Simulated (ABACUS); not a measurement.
## Electronic-structure run, with input and output: Al

Al (1 atom in the cell), set up with Kohn-Sham DFT of a periodic cell, HCTH407, SSSP 1.3 efficiency PBE (ABACUS 3.10.1).

The structure derives from an entry of the Crystallography Open Database.

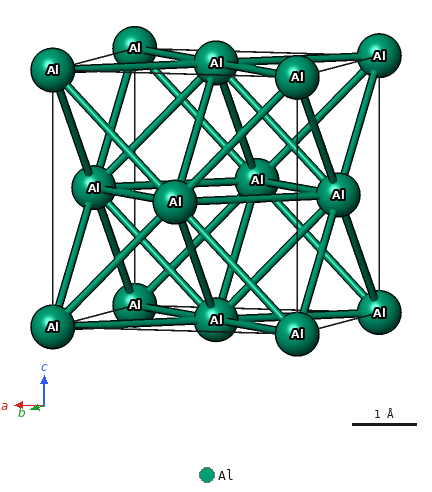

**Figure 1.** The input geometry (ball-and-stick view of the cell 4 times as large as that of the calculation, set on its symmetry axes, seen at an oblique angle). Near neighbours in the crystal (not all of them lie inside the picture): Al has 12 Al at 2.86 Å.

**Input file**
```
INPUT_PARAMETERS
suffix              Al
calculation         scf
basis_type          pw
pseudo_dir          ./
symmetry            1
dft_functional      GGA_XC_HCTH_407
ecutwfc             55
pseudo_rcut         10
nspin               1
nbands              12
ks_solver           dav
smearing_method     fd
smearing_sigma      0.00367493
scf_thr             1e-08
scf_nmax            100
mixing_type         broyden
mixing_beta         0.7
cal_force           1
cal_stress          1
ecutrho             440
out_chg             1
out_pot             2
out_elf             0
kpar                4
```

**File STRU**
```
ATOMIC_SPECIES
Al 26.9815 Al.pbe-n-kjpaw_psl.1.0.0.UPF

LATTICE_CONSTANT
1.8897261246

LATTICE_VECTORS
0.0000000000 2.0248050000 2.0248050000
2.0248050000 0.0000000000 2.0248050000
2.0248050000 2.0248050000 0.0000000000

ATOMIC_POSITIONS
Cartesian

Al
0.0
1
0.0000000000 0.0000000000 0.0000000000 1 1 1
```

**File KPT**
```
K_POINTS
0
Gamma
9 9 9 0 0 0
```

Run as:
```bash
OMP_NUM_THREADS=1 mpirun -np 4 abacus > log
```

**Log**
```
ABACUS v3.10.1

               Atomic-orbital Based Ab-initio Computation at UStc

 ------------------------------------------------------------------------------------

 READING GENERAL INFORMATION
                           global_out_dir = OUT.Al/
                           global_in_card = INPUT
                               pseudo_dir = ./
                              orbital_dir =
                                    DSIZE = 4
                                    GSIZE = 1

 READING UNITCELL INFORMATION
                                    ntype = 1
                  lattice constant (Bohr) = 1.88973
              lattice constant (Angstrom) = 1

 READING ATOM TYPE 1
                               atom label = Al
                      L=0, number of zeta = 1
                      L=1, number of zeta = 1
                      L=2, number of zeta = 1
             number of atom for this type = 1

                        TOTAL ATOM NUMBER = 1
CARTESIAN COORDINATES ( UNIT =       1.889726124600 Bohr ).
    atom                   x                   y                   z     mag                  vx                  vy                  vz
tauc_Al1            0.0000000000        0.0000000000        0.0000000000  0.0000        0.0000000000        0.0000000000        0.0000000000

                          Volume (Bohr^3) = 112.041
                             Volume (A^3) = 16.6027

 Lattice vectors: (Cartesian coordinate: in unit of a_0)
                   +0            +2.02481            +2.02481
             +2.02481                  +0            +2.02481
             +2.02481            +2.02481                  +0
 Reciprocal vectors: (Cartesian coordinate: in unit of 2 pi/a_0)
            -0.246937           +0.246937           +0.246937
            +0.246937           -0.246937           +0.246937
            +0.246937           +0.246937           -0.246937
 The esolver type has been set to : ksdft_pw

 !!!!!!!!!!!!!!!!!!!!!!!!!!!!!!!!!!!!!!!!!!!!!!!!!!!!!!!!!
                         NOTICE
 !!!!!!!!!!!!!!!!!!!!!!!!!!!!!!!!!!!!!!!!!!!!!!!!!!!!!!!!!

 PAW POTENTIAL IS NOT SUPPORTED
 CHECK IN FILE : OUT.Al/warning.log

 !!!!!!!!!!!!!!!!!!!!!!!!!!!!!!!!!!!!!!!!!!!!!!!!!!!!!!!!!
                         NOTICE
 !!!!!!!!!!!!!!!!!!!!!!!!!!!!!!!!!!!!!!!!!!!!!!!!!!!!!!!!!
 Check in file : OUT.Al/warning.log
```

**Outcome**

- outcome: refused by the program
- space group (tolerance 0.01 Å): Fm-3m (225)
- electrons treated: 3
- hardware: 4 threads of Intel Xeon (Sapphire Rapids), 16 GiB of memory available, shared host

**Diagnosis**

The program refused the input: “PAW POTENTIAL IS NOT SUPPORTED”

Timing: the HCTH407 band structure behind this lasted 0.23 s of wall time on 4 MPI ranks of Intel Xeon Platinum 8488C (Sapphire Rapids). The machine was shared with other jobs.
